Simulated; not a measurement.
## RbBePO$_{4}$: field-gradient calculation (part 2 of 2)

Continued. System: RbBePO$_{4}$ (Pna2₁, 28 atoms in the cell). Method: DFT, PBE, plane waves, PAW, no spin polarisation; cutoff 420 eV, 3×3×5 k-mesh, fixed occupations. The structure derives from a Materials Project entry. Some settings of this run were made unusual or wrong on purpose.

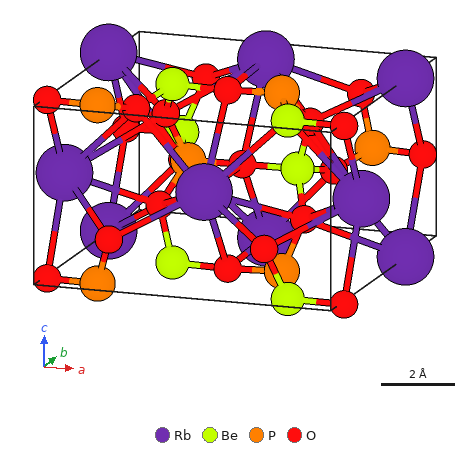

*The structure (ball-and-stick view of the cell of the calculation, seen slightly off an axis).*

Log, continued
```
--- PAW observables at the nuclei: V_zz in 10²¹ V/m², potentials from the cell's mean, atoms counted from 1 ---
  atom   1  Rb V_zz =    +3.209665   η = 0.6665   by run symmetry: allowed   C_q = +10.3608 MHz
            electrostatic potential = -5305.520617 V   contact ρ = 361968.991090 e/Å³
  atom   2  Rb V_zz =    +3.209665   η = 0.6665   by run symmetry: allowed   C_q = +10.3608 MHz
            electrostatic potential = -5305.520617 V   contact ρ = 361968.991090 e/Å³
  atom   3  Rb V_zz =    +3.209665   η = 0.6665   by run symmetry: allowed   C_q = +10.3608 MHz
            electrostatic potential = -5305.520617 V   contact ρ = 361968.991090 e/Å³
  atom   4  Rb V_zz =    +3.209665   η = 0.6665   by run symmetry: allowed   C_q = +10.3608 MHz
            electrostatic potential = -5305.520617 V   contact ρ = 361968.991090 e/Å³
  atom   5  Be V_zz =    +0.102524   η = 0.6334   by run symmetry: allowed   C_q = +0.1311 MHz
            electrostatic potential = -241.183654 V   contact ρ = 238.340622 e/Å³
  atom   6  Be V_zz =    +0.102524   η = 0.6334   by run symmetry: allowed   C_q = +0.1311 MHz
            electrostatic potential = -241.183654 V   contact ρ = 238.340622 e/Å³
  atom   7  Be V_zz =    +0.102524   η = 0.6334   by run symmetry: allowed   C_q = +0.1311 MHz
            electrostatic potential = -241.183654 V   contact ρ = 238.340622 e/Å³
  atom   8  Be V_zz =    +0.102524   η = 0.6334   by run symmetry: allowed   C_q = +0.1311 MHz
            electrostatic potential = -241.183654 V   contact ρ = 238.340622 e/Å³
  atom   9  P  V_zz =    +0.465606   η = 0.3695   by run symmetry: allowed
            electrostatic potential = -1488.875437 V   contact ρ = 16006.694371 e/Å³
  atom  10  P  V_zz =    +0.465606   η = 0.3695   by run symmetry: allowed
            electrostatic potential = -1488.875437 V   contact ρ = 16006.694371 e/Å³
  atom  11  P  V_zz =    +0.465606   η = 0.3695   by run symmetry: allowed
            electrostatic potential = -1488.875437 V   contact ρ = 16006.694371 e/Å³
  atom  12  P  V_zz =    +0.465606   η = 0.3695   by run symmetry: allowed
            electrostatic potential = -1488.875437 V   contact ρ = 16006.694371 e/Å³
  atom  13  O  V_zz =    +9.744843   η = 0.1470   by run symmetry: allowed   C_q = -6.0274 MHz
            electrostatic potential = -620.596197 V   contact ρ = 2155.166354 e/Å³
  atom  14  O  V_zz =    +9.744843   η = 0.1470   by run symmetry: allowed   C_q = -6.0274 MHz
            electrostatic potential = -620.596197 V   contact ρ = 2155.166354 e/Å³
  atom  15  O  V_zz =    +9.744843   η = 0.1470   by run symmetry: allowed   C_q = -6.0274 MHz
            electrostatic potential = -620.596197 V   contact ρ = 2155.166354 e/Å³
  atom  16  O  V_zz =    +9.744843   η = 0.1470   by run symmetry: allowed   C_q = -6.0274 MHz
            electrostatic potential = -620.596197 V   contact ρ = 2155.166354 e/Å³
  atom  17  O  V_zz =   +10.439525   η = 0.0234   by run symmetry: allowed   C_q = -6.4571 MHz
            electrostatic potential = -620.659182 V   contact ρ = 2154.410692 e/Å³
  atom  18  O  V_zz =   +10.439525   η = 0.0234   by run symmetry: allowed   C_q = -6.4571 MHz
            electrostatic potential = -620.659182 V   contact ρ = 2154.410692 e/Å³
  atom  19  O  V_zz =   +10.439525   η = 0.0234   by run symmetry: allowed   C_q = -6.4571 MHz
            electrostatic potential = -620.659182 V   contact ρ = 2154.410692 e/Å³
  atom  20  O  V_zz =   +10.439525   η = 0.0234   by run symmetry: allowed   C_q = -6.4571 MHz
            electrostatic potential = -620.659182 V   contact ρ = 2154.410692 e/Å³
  atom  21  O  V_zz =    +9.671878   η = 0.1633   by run symmetry: allowed   C_q = -5.9823 MHz
            electrostatic potential = -620.590072 V   contact ρ = 2155.242553 e/Å³
  atom  22  O  V_zz =    +9.671878   η = 0.1633   by run symmetry: allowed   C_q = -5.9823 MHz
            electrostatic potential = -620.590072 V   contact ρ = 2155.242553 e/Å³
  atom  23  O  V_zz =    +9.671878   η = 0.1633   by run symmetry: allowed   C_q = -5.9823 MHz
            electrostatic potential = -620.590072 V   contact ρ = 2155.242553 e/Å³
  atom  24  O  V_zz =    +9.671878   η = 0.1633   by run symmetry: allowed   C_q = -5.9823 MHz
            electrostatic potential = -620.590072 V   contact ρ = 2155.242553 e/Å³
  atom  25  O  V_zz =   +10.288917   η = 0.1010   by run symmetry: allowed   C_q = -6.3639 MHz
            electrostatic potential = -620.630490 V   contact ρ = 2154.675360 e/Å³
  atom  26  O  V_zz =   +10.288917   η = 0.1010   by run symmetry: allowed   C_q = -6.3639 MHz
            electrostatic potential = -620.630490 V   contact ρ = 2154.675360 e/Å³
  atom  27  O  V_zz =   +10.288917   η = 0.1010   by run symmetry: allowed   C_q = -6.3639 MHz
            electrostatic potential = -620.630490 V   contact ρ = 2154.675360 e/Å³
  atom  28  O  V_zz =   +10.288917   η = 0.1010   by run symmetry: allowed   C_q = -6.3639 MHz
            electrostatic potential = -620.630490 V   contact ρ = 2154.675360 e/Å³
--- Band table (eV; the first three rows and the last of 12) ---
  k-point 0: bands = ["-20.3273", "-20.3121", "-20.3096", "-20.2995", "-16.3226", "-16.1794", "-16.1148", "-16.0380", "-14.0142", "-13.9264", "-13.8639", "-13.6933", "-13.6788", "-13.5940", "-13.5833", "-13.5758", "-13.5703", "-13.5611", "-13.5483", "-13.5268", "-4.9260", "-4.6413", "-4.6108", "-4.6031", "-4.5650", "-4.5344", "-4.5284", "-4.5065", "-4.4987", "-4.4810", "-4.4407", "-4.4384", "-4.3227", "-3.9852", "-3.8624", "-3.7407", "-2.5610", "-2.4995", "-1.9802", "-1.7703", "-1.6492", "-1.3869", "-1.3467", "-1.3460", "-1.2968", "-1.1587", "-0.9061", "-0.7443", "0.4909", "0.6103", "0.7443", "0.7682", "1.0277", "1.0794", "1.2801", "1.3605", "1.7285", "1.7854", "1.8445", "1.9383", "1.9528", "2.1134", "2.1385", "2.2415", "2.2559", "2.2706", "2.3268", "2.4139", "2.7990", "2.9149", "3.0563", "3.3731", "3.4232", "3.4295", "3.4641", "3.5239", "3.5788", "3.6658", "3.7351", "3.9093", "9.1935", "10.9235", "11.2374", "11.4959", "11.5213", "11.8566", "12.0757", "12.2505", "12.2755", "12.4057", "12.8100", "12.8593", "12.9158", "12.9804", "13.0910", "13.1041", "13.2295", "13.3000", "13.5509", "13.5740", "13.6907", "13.7210", "13.7638", "13.9520", "13.9897", "14.0329", "14.3262", "14.5512"]
  k-point 1: bands = ["-20.3240", "-20.3116", "-20.3075", "-20.2993", "-16.2855", "-16.1501", "-16.0960", "-16.0500", "-14.0143", "-13.9559", "-13.9246", "-13.6854", "-13.6679", "-13.6197", "-13.6004", "-13.5897", "-13.5875", "-13.5834", "-13.5565", "-13.5323", "-4.8174", "-4.6156", "-4.6151", "-4.6037", "-4.5808", "-4.5444", "-4.5414", "-4.4912", "-4.4780", "-4.4365", "-4.4348", "-4.4128", "-4.3194", "-3.8981", "-3.7692", "-3.7535", "-2.4712", "-2.4199", "-2.1119", "-1.7134", "-1.5375", "-1.4946", "-1.4280", "-1.3717", "-1.3067", "-1.1343", "-0.8840", "-0.7100", "0.4357", "0.5796", "0.7300", "0.7708", "1.1207", "1.1577", "1.3071", "1.3702", "1.7079", "1.7591", "1.8606", "1.8978", "1.9307", "2.0988", "2.1243", "2.1858", "2.1858", "2.2809", "2.2840", "2.3097", "2.8258", "2.9394", "3.0359", "3.2906", "3.3088", "3.3411", "3.3952", "3.4266", "3.5192", "3.6201", "3.7395", "3.9021", "9.6272", "11.0629", "11.3492", "11.5845", "11.6519", "11.8210", "12.0814", "12.1925", "12.3329", "12.5213", "12.7380", "12.7723", "12.8727", "12.8952", "13.0436", "13.1491", "13.3338", "13.4222", "13.4529", "13.5210", "13.6074", "13.7831", "13.7939", "13.9201", "14.0791", "14.3013", "14.4368", "14.6300"]
  k-point 2: bands = ["-20.3170", "-20.3123", "-20.3032", "-20.3001", "-16.1944", "-16.1011", "-16.0931", "-16.0713", "-14.0169", "-14.0144", "-13.9645", "-13.8190", "-13.6399", "-13.6198", "-13.6081", "-13.6065", "-13.5948", "-13.5938", "-13.5721", "-13.5620", "-4.6840", "-4.6272", "-4.5838", "-4.5830", "-4.5637", "-4.5551", "-4.5544", "-4.5194", "-4.4709", "-4.4462", "-4.3792", "-4.3501", "-4.1891", "-3.9080", "-3.6835", "-3.6049", "-2.4141", "-2.3230", "-2.0327", "-1.6953", "-1.6338", "-1.6331", "-1.4043", "-1.3661", "-1.2334", "-0.9490", "-0.9404", "-0.7344", "0.4549", "0.5499", "0.6010", "0.7007", "1.1932", "1.2187", "1.3735", "1.4302", "1.5236", "1.5818", "1.7368", "1.7577", "2.0262", "2.0558", "2.1297", "2.1343", "2.1710", "2.1948", "2.2316", "2.2995", "2.9151", "3.0080", "3.0438", "3.1313", "3.1865", "3.2676", "3.2700", "3.3595", "3.4059", "3.4324", "3.8160", "3.8696", "10.5926", "11.2858", "11.3538", "11.6604", "11.7361", "12.0285", "12.0287", "12.0434", "12.1989", "12.4945", "12.7075", "12.7490", "12.7527", "12.8992", "13.0106", "13.0363", "13.4606", "13.5513", "13.5767", "13.6807", "13.8878", "13.9392", "14.0106", "14.1170", "14.2399", "14.4625", "14.7853", "14.8629"]
  k-point 11: bands = ["-20.3126", "-20.3106", "-20.3056", "-20.3039", "-16.1635", "-16.1397", "-16.0849", "-16.0745", "-14.0136", "-13.9906", "-13.9331", "-13.8862", "-13.6382", "-13.6300", "-13.6076", "-13.6033", "-13.5918", "-13.5799", "-13.5705", "-13.5634", "-4.6707", "-4.6502", "-4.6107", "-4.5802", "-4.5503", "-4.5117", "-4.4956", "-4.4911", "-4.4708", "-4.4613", "-4.4157", "-4.4038", "-4.0539", "-3.9377", "-3.8247", "-3.7340", "-2.3164", "-2.2620", "-1.9427", "-1.8724", "-1.5611", "-1.4757", "-1.3804", "-1.3283", "-1.1465", "-0.9971", "-0.9836", "-0.8556", "0.4790", "0.5052", "0.6345", "0.6702", "1.2266", "1.2645", "1.3690", "1.4271", "1.5441", "1.5974", "1.6860", "1.8126", "1.8663", "1.9334", "2.0052", "2.0366", "2.1556", "2.2083", "2.2190", "2.2306", "2.9437", "2.9967", "3.0461", "3.1296", "3.2817", "3.3100", "3.3928", "3.4273", "3.5378", "3.5807", "3.7489", "3.7711", "10.8848", "11.0716", "11.3178", "11.3805", "11.7884", "11.9026", "12.1790", "12.2337", "12.3779", "12.4645", "12.6297", "12.7808", "12.9670", "13.0418", "13.2127", "13.2909", "13.3309", "13.4543", "13.5567", "13.6572", "13.8763", "13.9942", "14.0254", "14.0771", "14.1620", "14.2873", "14.3737", "14.4605"]
--- Löwdin populations: 28 sites ---
  site symbol       q [e]
     0     Rb      8.1534
     1     Rb      8.1534
     2     Rb      8.1534
     3     Rb      8.1534
     4     Be      0.4134
     5     Be      0.4134
     6     Be      0.4134
     7     Be      0.4134
     8      P      2.8640
     9      P      2.8640
    10      P      2.8640
    11      P      2.8640
    12      O      6.9892
    13      O      6.9892
    14      O      6.9892
    15      O      6.9892
    16      O      6.9907
    17      O      6.9907
    18      O      6.9907
    19      O      6.9907
    20      O      6.9831
    21      O      6.9831
    22      O      6.9831
    23      O      6.9831
    24      O      6.9916
    25      O      6.9916
    26      O      6.9916
    27      O      6.9916
  spilling = 0.015362 (of n_electrons = 160.000000)
```

File populations.tsv
```
# site	symbol	l	j	q
# orbitals = lowdin
# n_electrons = 160.000000
# spilling = 0.015362
0	Rb	0_4S	-	1.977521
0	Rb	0_5S	-	0.198475
0	Rb	1_4P	-	5.977419
1	Rb	0_4S	-	1.977521
1	Rb	0_5S	-	0.198475
1	Rb	1_4P	-	5.977419
2	Rb	0_4S	-	1.977521
2	Rb	0_5S	-	0.198475
2	Rb	1_4P	-	5.977419
3	Rb	0_4S	-	1.977521
3	Rb	0_5S	-	0.198475
3	Rb	1_4P	-	5.977419
4	Be	0_2S	-	0.413442
5	Be	0_2S	-	0.413442
6	Be	0_2S	-	0.413442
7	Be	0_2S	-	0.413442
8	P	0_3S	-	0.774874
8	P	1_3P	-	2.089111
9	P	0_3S	-	0.774874
9	P	1_3P	-	2.089111
10	P	0_3S	-	0.774874
10	P	1_3P	-	2.089111
11	P	0_3S	-	0.774874
11	P	1_3P	-	2.089111
12	O	0_2S	-	1.727068
12	O	1_2P	-	5.262129
13	O	0_2S	-	1.727068
13	O	1_2P	-	5.262129
14	O	0_2S	-	1.727068
14	O	1_2P	-	5.262129
15	O	0_2S	-	1.727068
15	O	1_2P	-	5.262129
16	O	0_2S	-	1.705270
16	O	1_2P	-	5.285445
17	O	0_2S	-	1.705270
17	O	1_2P	-	5.285445
18	O	0_2S	-	1.705270
18	O	1_2P	-	5.285445
19	O	0_2S	-	1.705270
19	O	1_2P	-	5.285445
20	O	0_2S	-	1.726455
20	O	1_2P	-	5.256684
21	O	0_2S	-	1.726455
21	O	1_2P	-	5.256684
22	O	0_2S	-	1.726455
22	O	1_2P	-	5.256684
23	O	0_2S	-	1.726455
23	O	1_2P	-	5.256684
24	O	0_2S	-	1.714292
24	O	1_2P	-	5.277321
25	O	0_2S	-	1.714292
25	O	1_2P	-	5.277321
26	O	0_2S	-	1.714292
26	O	1_2P	-	5.277321
27	O	0_2S	-	1.714292
27	O	1_2P	-	5.277321
```

Timing: of two timed runs behind this (inputs of 28 atoms), the shorter needed 53 s of wall time and the longer 56 s, on one thread of Intel Xeon Platinum 8375C (Ice Lake). Launch command: `dft run input.yaml --threads 1 --pin off --max-ram 2560MiB --backend cpu --events-out ev --progress --plain --runs-dir out`. The hosts were shared, and the program was a development build.
